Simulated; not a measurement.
Band-structure calculation of LiNbO$_{3}$ (part 2 of 2)

LiNbO$_{3}$ (10 atoms in the cell); DFT, PBE0, plane waves, PAW, no spin polarisation; cutoff 420 eV, 4×4×4 k-mesh, fixed occupations. The structure derives from a Materials Project entry. The geometry comes from this level: r2SCAN.

Geometry of the input (Å; fractional positions):
```
2.5192  -4.8345  0.0481
2.5192  4.8345  0.0481
-1.1013  0.0000  4.9306
Li 0.3358  0.6642  0.5000
Li 0.6642  0.3358  0.5000
Nb 0.1560  0.8440  -0.0000
Nb 0.8440  0.1560  0.0000
O  0.8026  0.8026  0.7976
O  0.1974  0.1974  0.2024
O  0.0357  0.4519  0.7636
O  0.5481  0.9643  0.2364
O  0.9643  0.5481  0.2364
O  0.4519  0.0357  0.7636
```

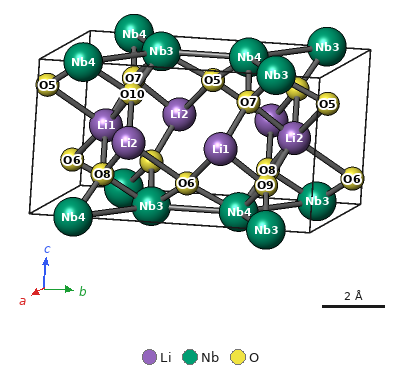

**Figure 1.** The input geometry (ball-and-stick view of the cell 2 times as large as that of the calculation, set on its symmetry axes, seen slightly off an axis; atoms are numbered from 1 in the order of the input). An atom can appear more than once, as a periodic image.

### What the program printed, continued
```
SCF iter   1: F=—  HF=-12932.067839 eV  |F-HF|=—  |Δ(HF+E_count)|=         —  Δρ=2.96e-6  dr2=3.70e-9  ethr=1.63e-10  ⟨swp⟩=4.0  Hψ=2613  notcnv=0
preconditioner: auto → none  [insulator: Δε(μ)=5.976 eV  Ē_g=12.978 eV  n_scr=24 (ndim 8)  ℏωp=23.4 eV  f_vac=0.135]
SCF iter   2: F=-12932.067839 eV  HF=-12932.067839 eV  |F-HF|=3.64e-11  |Δ(HF+E_count)|=   1.02e-9  Δρ=4.46e-7  dr2=2.83e-10  ethr=5.12e-12  ⟨swp⟩=3.0  Hψ=2628  notcnv=0
SCF 4 converged in 2 iterations: F = -12932.067839 eV  dr2 = 2.83e-10
  Residual-converged pass: ⟨swp⟩=2.9  Hψ=2003  notcnv=0  max |occ|·‖R‖ = 8.0e-7 eV (tolerance 8.0e-7 eV)  dr2=2.80e-10  dr2_onsite=1.37e-11  max |Δocc| = 0.0e0
hybrid outer 3: dexx = +1.207e-9 eV, tail = 6.08e-10 eV, Δε = 4.76e-5 eV (about 7.93e-6 eV left of the loop's levels), ΔF = 1.13e-4 eV/Å (tail 2.65e-4)
NSCF: frozen V_eff on 8 k-points
hybrid SCF converged: 3 outer / 16 inner (+4 warm-up), last move |dexx| = 1.21e-9 eV, tail = 6.08e-10 eV
Stability not checked: this state was not tested for a lower state beside it, because the functional holds exact exchange (a hybrid, or Hartree-Fock), whose exchange loop this test does not read (fock_operator; see scf.lower_state_search)
Free energy (F): -12932.067839 eV
Frozen-core exchange: fock
Harris-Foulkes:  -12932.067839 eV  (|F-HF|=3.64e-11)
Internal energy: -12932.067839 eV  (E = F + TS)
E sigma→0 (E₀):  -12932.067839 eV
Fermi energy:    4.130531 eV
--- Per-component energies (eV) ---
  E_band       = -815.889837
  E_kinetic    = 1890.668226
  E_local      = -5395.802837  (includes V_loc(G=0)·N_el)
  E_nonlocal   = 438.261112
  E_hartree    = 1945.038223
  E_xc         = -632.271736
  E_vxc        = -789.352526  (∫ρ·V_xc dr)
  E_exx        = -240.293875  (= α·E_x^exact, valence–valence)
  E_paw        = -7081.861749  (= ΣΔE_a)
  E_vpaw       = -369.166996  (= ΣTr[D̂ρ^β])
  E_aug_tail   = 0.014537  (compensation charges beyond the density's cutoff)
  E_ewald      = -3854.852442
  E_core_change = -0.967299  (= ΣΔE_core)
  E_smearing   = -0.000000  (= −TS)
  E_closure    = -0.000001  (closes the sum)
  Σ components = -12932.067839   (vs F -12932.067839, Δ=0.00e0)
--- Forces (eV/Å), atoms counted from 1 ---
  atom   1  Li     0.00000000     0.04191833     0.00000000
  atom   2  Li     0.00000000    -0.04191833     0.00000000
  atom   3  Nb     0.00000000    -0.01796579     0.00000000
  atom   4  Nb     0.00000000     0.01796579     0.00000000
  atom   5  O      0.27142336     0.00000000     0.34289687
  atom   6  O     -0.27142336     0.00000000    -0.34289687
  atom   7  O     -0.13147012     0.08842422     0.34033371
  atom   8  O      0.13147012     0.08842422    -0.34033371
  atom   9  O      0.13147012    -0.08842422    -0.34033371
  atom  10  O     -0.13147012    -0.08842422     0.34033371
  max |Σ_I F_I| component: 0.00e0 eV/Å
--- Stress (GPa, compression-positive) ---
       -2.535744       0.000000       0.095120
        0.000000      -2.729384       0.000000
        0.095118       0.000000      -2.243139
  P = ⅓ Tr σ = -2.5028 GPa (-25.028 kbar)
--- Band table (eV; the first three rows and the last of 24) ---
  k-point 0: bands = ["-53.5758", "-53.4795", "-41.1082", "-41.0957", "-28.7434", "-28.5893", "-28.4089", "-28.1227", "-28.1201", "-27.9769", "-14.6021", "-13.6922", "-13.5798", "-13.1156", "-13.1022", "-12.8631", "-0.7263", "-0.2624", "-0.0202", "0.0928", "0.1560", "0.1630", "0.9841", "1.1160", "1.9052", "1.9237", "2.4573", "2.9205", "3.0677", "3.4622", "3.6788", "3.7576", "3.8899", "4.0309", "10.4844", "10.6246", "10.9117", "11.0365", "11.2737", "11.4200"]
  k-point 1: bands = ["-53.5758", "-53.4795", "-41.1082", "-41.0957", "-28.7432", "-28.5891", "-28.4102", "-28.1226", "-28.1206", "-27.9769", "-14.5236", "-13.7166", "-13.6600", "-13.1037", "-13.0149", "-12.9543", "-0.3365", "-0.3139", "0.0077", "0.1453", "0.1755", "0.4807", "0.9923", "1.1003", "1.5522", "1.8519", "2.2939", "2.7395", "3.0652", "3.2976", "3.6295", "3.7475", "3.8189", "4.0279", "10.4365", "10.6718", "10.9222", "11.1068", "11.2782", "11.5175"]
  k-point 2: bands = ["-53.5758", "-53.4795", "-41.1083", "-41.0957", "-28.7431", "-28.5889", "-28.4116", "-28.1225", "-28.1210", "-27.9770", "-14.4324", "-13.7472", "-13.7227", "-13.0752", "-13.0681", "-12.9449", "-0.2695", "0.0275", "0.1868", "0.2211", "0.2724", "0.5798", "1.0096", "1.0861", "1.4578", "1.8228", "1.9982", "2.1976", "2.6977", "3.4951", "3.5794", "3.6168", "3.9516", "4.0483", "10.4020", "10.7144", "10.9458", "11.1515", "11.2878", "11.5925"]
  k-point 23: bands = ["-53.5365", "-53.5192", "-41.1064", "-41.0976", "-28.6524", "-28.5156", "-28.3325", "-28.2249", "-28.2247", "-28.0291", "-13.9872", "-13.9733", "-13.7385", "-13.3342", "-13.2279", "-12.6940", "-0.6460", "-0.5015", "-0.2193", "0.0810", "0.1946", "0.4451", "0.8416", "1.7507", "2.3515", "2.3529", "2.5815", "2.6434", "2.9848", "3.0921", "3.3227", "3.5225", "3.7546", "3.8064", "10.2311", "10.5107", "10.7395", "10.8450", "11.4912", "11.8979"]
```

### File bands.tsv
```
# k_distance	band_0	band_1	band_2	band_3	band_4	band_5	band_6	band_7	band_8	band_9	band_10	band_11	band_12	band_13	band_14	band_15	band_16	band_17	band_18	band_19	band_20	band_21	band_22	band_23	band_24	band_25	band_26	band_27	band_28	band_29	band_30	band_31	band_32	band_33	band_34	band_35	band_36	band_37	band_38	band_39
# fermi_ev = 4.130531
# lock_threshold_ev = 1e-6
# [0, 0, 0] at k_distance = 0.000000
# [-0.5, 0.5, 0] at k_distance = 0.649823
# [-0.5, 0.5, 0.5] at k_distance = 1.284396
# [0, 0, 0.5] at k_distance = 1.934219
# [-0.5, 0, 0.5] at k_distance = 2.648563
# [-0.5, 0, 0] at k_distance = 3.283135
# [0.119792, 0.125, -0.036458] at k_distance = 4.276140
# [0.364583, 0.364583, -0.1875] at k_distance = 4.883990
# levels_relative_to = fermi_ev
# free_energy_ev = -12932.067839
# largest_residual_norms_ev = 6.523e-5 7.100e-5 3.617e-4 4.156e-4 2.118e-4 2.141e-4 1.961e-4 1.931e-4 2.149e-4 1.812e-4 3.497e-4 4.171e-4 3.327e-4 3.868e-4 4.308e-4 3.740e-4 1.185e-3 1.670e-3 1.730e-3 1.219e-3 1.486e-3 1.526e-3 1.491e-3 1.471e-3 1.400e-3 1.770e-3 1.412e-3 1.481e-3 1.820e-3 1.635e-3 1.440e-3 1.737e-3 1.206e-3 1.591e-3 1.129e-3 1.209e-3 1.620e-3 1.240e-3 1.336e-3 1.209e-3
0.000000	-57.706378	-57.610012	-45.238692	-45.226261	-32.873882	-32.719805	-32.539410	-32.253260	-32.250674	-32.107398	-18.732599	-17.822776	-17.710304	-17.246156	-17.232730	-16.993628	-4.856793	-4.392934	-4.150684	-4.037777	-3.974505	-3.967493	-3.146391	-3.014554	-2.225322	-2.206845	-1.673273	-1.210013	-1.062842	-0.668330	-0.451742	-0.372973	-0.240627	-0.099658	6.353837	6.494042	6.781127	6.905980	7.143205	7.289425
0.649823	-57.667044	-57.649794	-45.236818	-45.228137	-32.783539	-32.646115	-32.460436	-32.355517	-32.353908	-32.159815	-18.308032	-17.991234	-17.851494	-17.378876	-17.229936	-16.990078	-4.861689	-4.757326	-4.343971	-4.184207	-3.821096	-3.682138	-3.247439	-2.247157	-1.947004	-1.735083	-1.672215	-1.578990	-1.511145	-0.695672	-0.522704	-0.489651	-0.353741	-0.063035	5.985768	6.012610	6.594947	6.595001	7.476132	7.766757
1.284396	-57.667000	-57.649781	-45.236971	-45.228160	-32.782939	-32.646117	-32.463033	-32.355382	-32.355270	-32.159587	-18.117709	-18.103798	-17.869014	-17.464771	-17.358475	-16.824502	-4.776484	-4.632016	-4.349849	-4.049509	-3.935927	-3.685451	-3.288965	-2.379835	-1.779072	-1.777664	-1.549019	-1.487108	-1.145764	-1.038422	-0.807806	-0.608069	-0.375971	-0.324169	6.100601	6.380132	6.608929	6.714435	7.360658	7.767397
1.934219	-57.706335	-57.609998	-45.238852	-45.226269	-32.873627	-32.719423	-32.542164	-32.253067	-32.251570	-32.107553	-18.562964	-17.877722	-17.853277	-17.205740	-17.198664	-17.075450	-4.400035	-4.103033	-3.943755	-3.909417	-3.858100	-3.550745	-3.120966	-3.044395	-2.672696	-2.307720	-2.132366	-1.932929	-1.432830	-0.635401	-0.551150	-0.513773	-0.178922	-0.082226	6.271458	6.583901	6.815311	7.020953	7.157238	7.461969
2.648563	-57.678100	-57.638542	-45.233465	-45.231588	-32.870337	-32.643667	-32.446950	-32.387143	-32.301186	-32.108926	-18.149967	-18.047660	-17.888002	-17.376841	-17.346997	-16.957757	-4.586614	-4.428079	-4.315559	-4.278217	-3.400113	-3.287476	-3.089694	-2.488473	-2.211649	-2.087370	-1.837385	-1.634933	-1.275164	-0.963777	-0.929791	-0.552342	-0.546783	-0.417973	6.069549	6.317773	6.409270	7.091300	7.464075	7.501889
3.283135	-57.678126	-57.638571	-45.233453	-45.231571	-32.870384	-32.643662	-32.444803	-32.385754	-32.300774	-32.108995	-18.206010	-18.190164	-17.785839	-17.467233	-17.192854	-16.906163	-4.772974	-4.451634	-4.346356	-4.077120	-3.933969	-3.781728	-2.642682	-2.642549	-2.215648	-1.961465	-1.869418	-1.572734	-1.138271	-0.981048	-0.743273	-0.573827	-0.186342	-0.180893	5.975898	6.407981	6.455221	7.095955	7.411482	7.638803
4.276140	-57.698432	-57.618062	-45.237222	-45.227759	-32.881671	-32.691166	-32.512131	-32.290079	-32.275491	-32.097307	-18.599012	-17.881752	-17.802035	-17.295342	-17.223944	-16.936973	-4.711107	-4.658028	-4.238095	-4.163565	-3.715678	-3.373975	-3.307048	-3.194718	-2.461414	-2.087724	-1.236884	-1.159768	-1.061766	-0.852410	-0.798024	-0.465052	-0.440666	0.031210	6.269178	6.359355	6.672241	6.926451	7.384393	7.388850
4.883990	-57.659443	-57.657337	-45.235090	-45.229965	-32.848607	-32.531102	-32.497897	-32.384868	-32.381055	-32.115531	-18.175929	-18.067931	-17.958577	-17.286436	-17.262599	-16.994809	-4.741409	-4.633190	-4.546921	-4.327326	-3.812842	-3.403370	-2.846052	-2.515039	-2.194109	-1.899974	-1.555906	-1.272591	-1.181205	-1.014632	-0.776701	-0.552232	-0.357294	-0.315396	5.963726	6.350982	6.422760	7.060757	7.256764	7.672492
```

### File rho_z.tsv
```
# z_ang	rho[e/angstrom^3]
# format = dft-planar-average/11
# lattice	2.519221125	-4.834534990	0.048080985
# lattice	2.519221125	4.834534990	0.048080985
# lattice	-1.101251902	0.000000000	4.930606363
# sites	10
# site	3	1.968595174	1.587802535	2.513384167
# site	3	1.968595174	-1.587802535	2.513384167
# site	41	2.519221125	3.326467904	0.048080985
# site	41	2.519221125	-3.326467904	0.048080985
# site	8	3.165706067	0.000000000	4.009747860
# site	8	0.771484281	0.000000000	1.017020473
# site	8	0.387457822	2.012248751	3.788631348
# site	8	3.549732526	2.012248751	1.238136986
# site	8	3.549732526	-2.012248751	1.238136986
# site	8	0.387457822	-2.012248751	3.788631348
0.000000	8.123496e-1
0.140336	8.054248e-1
0.280672	7.769943e-1
0.421008	7.264391e-1
0.561344	6.871688e-1
0.701679	7.042634e-1
0.842015	7.810936e-1
0.982351	8.657922e-1
1.122687	8.947584e-1
1.263023	8.344333e-1
1.403359	6.916094e-1
1.543695	5.070170e-1
1.684031	3.359085e-1
1.824367	2.133642e-1
1.964702	1.454270e-1
2.105038	1.392606e-1
2.245374	1.966291e-1
2.385710	2.780318e-1
2.526046	3.165250e-1
2.666382	2.780318e-1
2.806718	1.966291e-1
2.947054	1.392606e-1
3.087390	1.454270e-1
3.227726	2.133642e-1
3.368061	3.359085e-1
3.508397	5.070170e-1
3.648733	6.916094e-1
3.789069	8.344333e-1
3.929405	8.947584e-1
4.069741	8.657922e-1
4.210077	7.810936e-1
4.350413	7.042634e-1
4.490749	6.871688e-1
4.631084	7.264391e-1
4.771420	7.769943e-1
4.911756	8.054248e-1
```

### File v_z.tsv
```
# z_ang	v_es[eV]	v_tot[eV]
# format = dft-planar-average/11
# xc	pbe0
# density_cutoff_ev	1680
# datasets	Li=:simpson_from_first_knot:soft:fock	Nb=:simpson_from_first_knot:soft:fock:shift=0	O=:simpson_from_first_knot:soft:fock:shift=0
# lattice	2.519221125	-4.834534990	0.048080985
# lattice	2.519221125	4.834534990	0.048080985
# lattice	-1.101251902	0.000000000	4.930606363
# sites	10
# site	3	1.968595174	1.587802535	2.513384167
# site	3	1.968595174	-1.587802535	2.513384167
# site	41	2.519221125	3.326467904	0.048080985
# site	41	2.519221125	-3.326467904	0.048080985
# site	8	3.165706067	0.000000000	4.009747860
# site	8	0.771484281	0.000000000	1.017020473
# site	8	0.387457822	2.012248751	3.788631348
# site	8	3.549732526	2.012248751	1.238136986
# site	8	3.549732526	-2.012248751	1.238136986
# site	8	0.387457822	-2.012248751	3.788631348
0.000000	-5.988602e0	-1.481948e1
0.140336	-5.489296e0	-1.433890e1
0.280672	-4.153166e0	-1.305773e1
0.421008	-2.451308e0	-1.142819e1
0.561344	-1.074850e0	-1.012920e1
0.701679	-1.570282e-1	-9.258837e0
0.842015	5.791774e-1	-8.522805e0
0.982351	1.181905e0	-7.871730e0
1.122687	1.899616e0	-7.035186e0
1.263023	3.031259e0	-5.666283e0
1.403359	4.612261e0	-3.680741e0
1.543695	6.439950e0	-1.284484e0
1.684031	8.246358e0	1.248760e0
1.824367	9.493241e0	3.236673e0
1.964702	9.632131e0	4.010128e0
2.105038	9.038063e0	3.878685e0
2.245374	8.370438e0	3.444518e0
2.385710	7.828279e0	3.075269e0
2.526046	7.624604e0	2.978203e0
2.666382	7.828279e0	3.075269e0
2.806718	8.370438e0	3.444518e0
2.947054	9.038063e0	3.878685e0
3.087390	9.632131e0	4.010128e0
3.227726	9.493241e0	3.236673e0
3.368061	8.246358e0	1.248760e0
3.508397	6.439950e0	-1.284484e0
3.648733	4.612261e0	-3.680741e0
3.789069	3.031259e0	-5.666283e0
3.929405	1.899616e0	-7.035186e0
4.069741	1.181905e0	-7.871730e0
4.210077	5.791774e-1	-8.522805e0
4.350413	-1.570282e-1	-9.258837e0
4.490749	-1.074850e0	-1.012920e1
4.631084	-2.451308e0	-1.142819e1
4.771420	-4.153166e0	-1.305773e1
4.911756	-5.489296e0	-1.433890e1
```

### Key numbers

| quantity | value |
| --- | --- |
| outcome | converged |
| space group (tolerance 0.01 Å) | C2/m (12) |
| electrons treated | 68 |
| free energy | −12932.0678 eV |
| Fermi energy | 4.131 eV |
| gap on the k-point mesh | 5.98 eV |
| pressure | −2.50 GPa |
| largest force (length of the vector) | 0.437 eV/Å |
| hardware | 4 threads of Arm Neoverse V2, 24 GiB of memory available, shared host |
| wall time | 95 s (CPU time 5.8 min) |
| peak memory | 2.8 GiB |

The program warns: the exchange loop's threshold is looser than advised for the stress; the SCF threshold is looser than advised for the printed stress.
